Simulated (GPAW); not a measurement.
# SnS (Cmcm) in GPAW: single point with PBEsol

Aim: the single point of SnS with PBEsol.

All numbers are computed with GPAW 26.7.0; they aren't measurements. Logs are shortened: lines on timing, memory, paths and dates and some standing lists are left out, and cuts for length are marked. The log counts tension as positive stress, the text compression.

**1. Starting point**

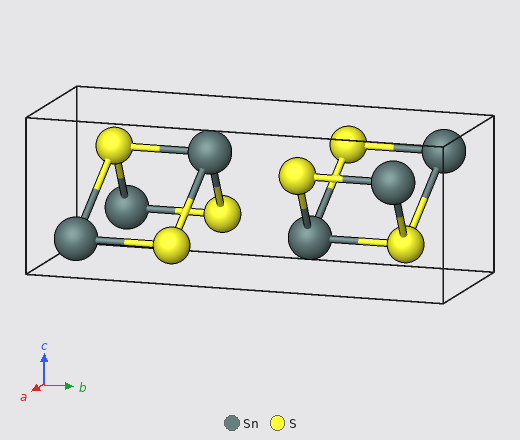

The structure, seen slightly off an axis (tin teal, sulfur yellow).

Measurements of this composition are mostly on another form, of space group No. 62.

**2. Single point, PBEsol**

run.py

```python
from ase import Atoms
from ase.dft.bandgap import bandgap
from ase.io import write
from ase.units import GPa
from gpaw import GPAW, PW, setup_paths

setup_paths.insert(0, '.')

atoms = Atoms(['Sn', 'Sn', 'S', 'S'],
              cell=[[2.074, -5.74, 0.0],
                    [2.074, 5.74, 0.0],
                    [0.0, 0.0, 4.177]],
              scaled_positions=[[0.12, 0.88, 0.75],
                                [0.88, 0.12, 0.25],
                                [0.349, 0.651, 0.75],
                                [0.651, 0.349, 0.25]],
              pbc=True)

calc = GPAW(mode=PW(450),
            xc='PBEsol',
            kpts={'size': (6, 6, 5), 'gamma': True},
            occupations={'name': 'fermi-dirac', 'width': 0.05},
            nbands=33,
            maxiter=120,
            txt='gpaw.txt')
atoms.calc = calc
energy = atoms.get_potential_energy()
forces = atoms.get_forces()
stress = atoms.get_stress()
calc.write('gs.gpw')
write('result.traj', atoms)
print(f'Energy: {energy:.6f} eV')
print('Forces (eV/A):')
print(forces.round(4))
print('Stress (GPa):', (stress / GPa).round(3))
print('Fermi level:', round(calc.get_fermi_level(), 4), 'eV')
print(f'Gap: {bandgap(calc)[0]:.4f} eV, direct: {bandgap(calc, direct=True)[0]:.4f} eV')
```

Potentials or basis: PAW data sets generated in the run's folder for this functional, pw.

Command:

```console
$ gpaw-setup -f PBEsol S Sn
$ OMP_NUM_THREADS=1 python run.py
```

gpaw.txt:

```text
__  _  _
 | _ |_)|_||  |
 |__||  | ||/\| - 26.7.0

Input parameters:
  mode=PW(ecut=450.00000000000006),
  kpts=MonkhorstPack(size=(6, 6, 5), gamma=True),
  maxiter=120,
  nbands=33,
  occupations=Occupations(name='fermi-dirac', width=0.05),
  xc=XC(name='PBEsol')

Diagonalizing LCAO Hamiltonian
Converting LCAO to pw mode

             Sn
           S

         S
       Sn

Atoms  # Å, Bohr magnetons
|   | symbol |        x |         y |        z |    initial magnetic moments |
|---|--------|----------|-----------|----------|-----------------------------|
| 0 |     Sn | 2.074000 |  4.362400 | 3.132750 | ( 0.0000,  0.0000,  0.0000) |
| 1 |     Sn | 2.074000 | -4.362400 | 1.044250 | ( 0.0000,  0.0000,  0.0000) |
| 2 |      S | 2.074000 |  1.733480 | 3.132750 | ( 0.0000,  0.0000,  0.0000) |
| 3 |      S | 2.074000 | -1.733480 | 1.044250 | ( 0.0000,  0.0000,  0.0000) |

Unit cell  # Å
| periodic |        x |         y |        z |  lengths |     angles |
|----------|----------|-----------|----------|----------|------------|
|      yes | 2.074000 | -5.740000 | 0.000000 | 6.103202 |  90.000000 |
|      yes | 2.074000 |  5.740000 | 0.000000 | 6.103202 |  90.000000 |
|      yes | 0.000000 |  0.000000 | 4.177000 | 4.177000 | 140.267987 |

Number of symmetries: 4
Symmetry operations  # r_c * U_cc + t_c -> r_c
|   | kind |            matrix            |
|---|------|------------------------------|
| 0 |  E   |  1, 0, 0,  0, 1, 0,  0, 0, 1 |
| 1 |  C2  |  0, 1, 0,  1, 0, 0,  0, 0,-1 |
| 2 |  σ   |  0,-1, 0, -1, 0, 0,  0, 0, 1 |
| 3 |  i   | -1, 0, 0,  0,-1, 0,  0, 0,-1 |

BZ-sampling:
  Number of BZ points: 180
  Number of IBZ points: 55

  Monkhorst-Pack size: [6, 6, 5]
  Monkhorst-Pack shift: [0.08333333333333333, 0.08333333333333333, 0.0]

K-points  # in reciprocal-cell coordinates
|     |                                coordinates |     weight |
|-----|--------------------------------------------|------------|
|   0 | (  0.00000000,   0.00000000,   0.00000000) | 0.00555556 |
|   1 | (  0.00000000,   0.00000000,   0.20000000) | 0.01111111 |
|   2 | (  0.00000000,   0.00000000,   0.40000000) | 0.01111111 |
|   3 | (  0.16666667,  -0.16666667,  -0.40000000) | 0.01111111 |
|   4 | (  0.16666667,  -0.16666667,  -0.20000000) | 0.01111111 |
|   5 | (  0.16666667,  -0.16666667,   0.00000000) | 0.01111111 |
|   6 | (  0.16666667,  -0.16666667,   0.20000000) | 0.01111111 |
|   7 | (  0.16666667,  -0.16666667,   0.40000000) | 0.01111111 |
|   8 | (  0.16666667,   0.00000000,  -0.40000000) | 0.02222222 |
|   9 | (  0.16666667,   0.00000000,  -0.20000000) | 0.02222222 |
| ... |                                            |            |
|  54 | (  0.50000000,   0.50000000,   0.40000000) | 0.01111111 |

Plane wave coefficients: 2171
Cutoff: 450.00000000000006 eV

Spin-components: 1 (collinear spins)
Bands:           33
Projectors:      22
Spin-degeneracy: 2
Datatype:        complex128

Parallelization:
  kpt:    1
  domain: 1
  band:   1

Density:
  Valence electrons: 40.0
  Components: 1
  Grid points: [30 30 21]
  Charge: 0.0  # |e|

Potential:
  Grid points: [30 30 21]

species:
  Sn:
    name:    Tin
    Z:       50.0
    valence: 14
    core:    36
    charge:  0.0  # [|e|]
    compensation charges:
      type: gauss
      rc: 0.38  # [Å]
      lmax: 2
    cutoffs:
      filter: 2.23  # [Å]
      core: 2.35  # [Å]
    projectors
    | kind |    occ | energy [eV] | rcut [Å] |
    |------|--------|-------------|----------|
    |   5s |  2.000 |     -10.584 |    1.201 |
    |   5p |  2.000 |      -3.711 |    1.270 |
    |   4d | 10.000 |     -25.798 |    1.185 |
    |    s |        |      16.628 |    1.201 |
    |    p |        |      23.501 |    1.270 |
    |    d |        |       1.413 |    1.185 |

    Using partial waves for Sn as LCAO basis

  S:
    name:    Sulfur
    Z:       16.0
    valence: 6
    core:    10
    charge:  0.0  # [|e|]
    compensation charges:
      type: gauss
      rc: 0.24  # [Å]
      lmax: 2
    cutoffs:
      filter: 1.77  # [Å]
      core: 1.66  # [Å]
    projectors
    | kind |    occ | energy [eV] | rcut [Å] |
    |------|--------|-------------|----------|
    |   3s |  2.000 |     -17.192 |    0.974 |
    |   3p |  4.000 |      -6.978 |    0.979 |
    |    s |        |      10.020 |    0.974 |
    |    p |        |      20.234 |    0.979 |
    |    d |        |       0.000 |    0.900 |

    Using partial waves for S as LCAO basis

Reference energy: -357552.205351  # eV

eigensolver:
  PPCG
  Converge bands: occupied
  niter=2

density mixing:
  MSR1-Mixer
  Pratt-step length: 0.05
  Maximum mixing coefficient: 0.75
  Old densities: 10
  SVD Regularization: 0.005
  Good broyden scale: 1.0
  Trust region scale: 1.0
  Backstep threshold: 4.0
  History deletion threshold: 6.0
  Fourier metric: weight=20.0, sigma=0.015

occupation numbers:
  Fermi-Dirac:
    width: 0.0500  # eV

poisson solver:
  ecut: 3600.0000000000005  # eV

xc functional:
  name: PBEsol with 2 nearest neighbor stencil

convergence criteria:
- Maximum [total energy] change in last 3 cyles: 0.0005 eV / valence electron
- Maximum integral of absolute [dens]ity change: 0.0001 electrons / valence electron
- Maximum integral of absolute [eigenst]ate change: 4e-08 eV^2 / valence electron
maximum number of iterations: 120

SCF iterations
|iter     | |      energy | eigst |  dens |
|---------|-|-------------|-------|-------|
|iter:   1| |  -19.926151 | -0.06 |       |
|iter:   2| |  -19.789900 | -1.94 | -1.24 |
|iter:   3| |  -19.324716 | -1.95 | -1.29 |
|iter:   4| |  -19.318869 | -3.06 | -1.85 |
|iter:   5| |  -19.316889c| -3.81 | -2.24 |
|iter:   6| |  -19.316713c| -4.68 | -2.63 |
|iter:   7| |  -19.316722c| -6.08 | -3.40 |
|iter:   8| |  -19.316723c| -7.33 | -3.99 |
|iter:   9| |  -19.316723c| -7.89c| -4.73c|

Converged in 9 steps
Energy contributions relative to reference atoms: (reference = -357552.205351)

Energy contributions:
  Kinetic:          13.568752
  Coulomb:         -15.974956
  Zero:              0.121636
  External:          0.000000
  Xc:              -17.032148
  Entropy:          -0.000014
  Spinorbit:         0.000000
  ----------------------------
  Free energy:     -19.316730
  Extrapolated:    -19.316723

dipole moment: (0.000006, 0.000000, 0.000006)  # |e|*Ang

Fermi level: 5.680
Eigenvalues  # (at kpt = [0.000, 0.000, 0.000])
| band index |      eig [eV] | occ [0-2] |
|------------|---------------|-----------|
|          0 |       -15.754 |     2.000 |
|        ... |               |           |
|         12 |        -0.419 |     2.000 |
|         13 |        -0.148 |     2.000 |
|         14 |         0.982 |     2.000 |
|         15 |         1.980 |     2.000 |
|         16 |         2.417 |     2.000 |
|         17 |         3.266 |     2.000 |
|         18 |         3.750 |     2.000 |
|         19 |         4.916 |     2.000 |
|         20 |         9.188 |     0.000 |
|         21 |         9.306 |     0.000 |
|         22 |         9.471 |     0.000 |
|         23 |         9.809 |     0.000 |
|         24 |        10.528 |     0.000 |
|         25 |        11.130 |     0.000 |
|         26 |        11.149 |     0.000 |
|         27 |        11.708 |     0.000 |
|        ... |               |           |
|         32 |        15.338 |     0.000 |

Gap: 0.744 eV
Transition (v -> c):
  (s=0, k=39, n=19, [0.50, 0.00, 0.00]) -> (s=0, k=52, n=20, [0.50, 0.50, 0.00])
Direct/indirect transitions are different
Direct gap: 1.160 eV
Transition at: (s=0, k=52, n=19, [0.50, 0.50, 0.00])

Forces  # eV/Ang
|       x |        y |        z |
|---------|----------|----------|
| 0.00000 | -0.49269 |  0.00008 |  # Sn   0
| 0.00000 |  0.49269 | -0.00008 |  # Sn   1
| 0.00000 |  0.10351 | -0.00005 |  # S    2
| 0.00000 | -0.10351 |  0.00005 |  # S    3

Stress tensor  # eV/Ang^3
|         x |         y |         z |
|-----------|-----------|-----------|
|  0.036857 | -0.000000 |  0.000000 |
| -0.000000 |  0.028154 | -0.000000 |
|  0.000000 | -0.000000 |  0.037516 |

# Writing to gs.gpw (mode='')
```

It took 79 s on 1 thread of Arm Neoverse V2, shared host; peak memory 0.24 GiB.

What came out:

```
Free energy            : -19.3167 eV
Pressure               : -5.5 GPa
Largest force          : 0.493 eV/Å
Band gap on the k mesh : 0.74 eV, indirect (least direct gap 1.16 eV)
```

Forces in eV/Å, atoms in the order of the input:
```
Sn   0.000 -0.493  0.000
Sn   0.000  0.493  0.000
S    0.000  0.104  0.000
S    0.000 -0.104  0.000
```

Stress tensor (GPa, compression positive):
```
-5.91  0.00  0.00
 0.00 -4.51  0.00
 0.00  0.00 -6.01
```

Caveat: the cutoff is short for stress and forces, so pressures can be off by a GPa or more; spin-orbit coupling is left out, which moves the levels of the heavy elements; an odd mesh through Γ misses points on the zone boundary, where band edges often lie; the cell was measured hot, at 905 K; the program warned that so skewed a cell can give wrong results.
